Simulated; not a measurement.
**LiRhO$_{2}$: density, localisation and related maps**

```xyz
12
Lattice="3.0783 0.0000 0.0000 -1.5392 2.6659 0.0000 0.0000 0.0000 13.4608" Properties=species:S:1:pos:R:3 pbc="T T T"
Li    0.0000    1.7773    2.2435
Li    0.0000    0.0000    6.7304
Li    1.5392    0.8886   11.2173
Rh    0.0000    0.0000    0.0000
Rh    1.5392    0.8886    4.4869
Rh    0.0000    1.7773    8.9739
O     0.0000    0.0000    3.4676
O     1.5392    0.8886    7.9545
O     0.0000    1.7773   12.4415
O     1.5392    0.8886    1.0193
O     0.0000    1.7773    5.5063
O     0.0000    0.0000    9.9932
```

Space group R-3m; not relaxed (largest force 0.4 eV/Å); computed pressure about 8 GPa in this cell; computed without spin polarisation.

Level of theory: DFT PBE, scalar-relativistic, plane waves, PAW.

In a PAW calculation such maps are meaningful between the atoms, not at the nuclei.

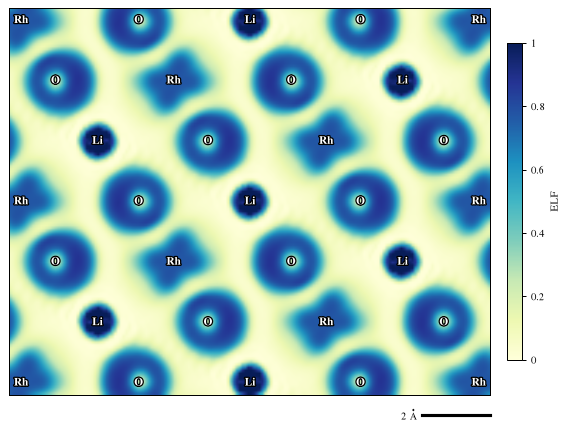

Figure 1. ELF on the (110) plane of the conventional cell.

> Read the bonding off the picture.

The plane passes through Li, Rh and O nuclei.
Rh–O (2.05 Å): the ELF peaks at about 0.85 in the valence shell of O, 0.6 Å from its nucleus, and is about 0.15 at the midpoint.
Li–O (2.16 Å): the ELF peaks at about 0.85 in the valence shell of O, 0.6 Å from its nucleus, and is about 0.40 at the midpoint; a largely ionic contact.
The features right at Li and Rh lie inside the PAW spheres, where the map follows smoothed inner orbitals and isn't to be read closely.

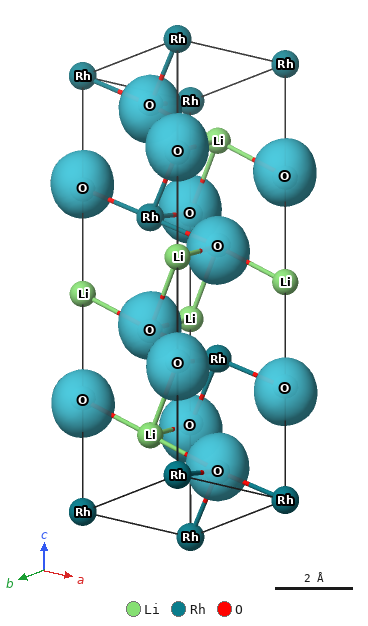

Figure 2. Isosurface of the electron localisation function at 0.65 (cyan), seen at an oblique angle. Core shells and regions of very low density are left out. Sticks mark near contacts.

> Describe the localisation domains.

The surface consists of six regions wrapped around O (the valence shell of each), counted in one cell of 12 atoms. Regions shared between cells count once.

> Metal or insulator at this level of theory?

It is gapped, with a Kohn–Sham gap of 1.4 eV on the k-point mesh, an upper bound to the gap of this method.

Run time: the PBE single point behind this (4 atoms in its input) needed 5.9 s on one thread of Intel Xeon 6975P-C (Granite Rapids). Launch command: `dft run input.yaml --threads 1 --pin off --max-ram 2048MiB --backend cpu --events-out ev --progress --plain --runs-dir out`. The host was shared, and the program was a development build.
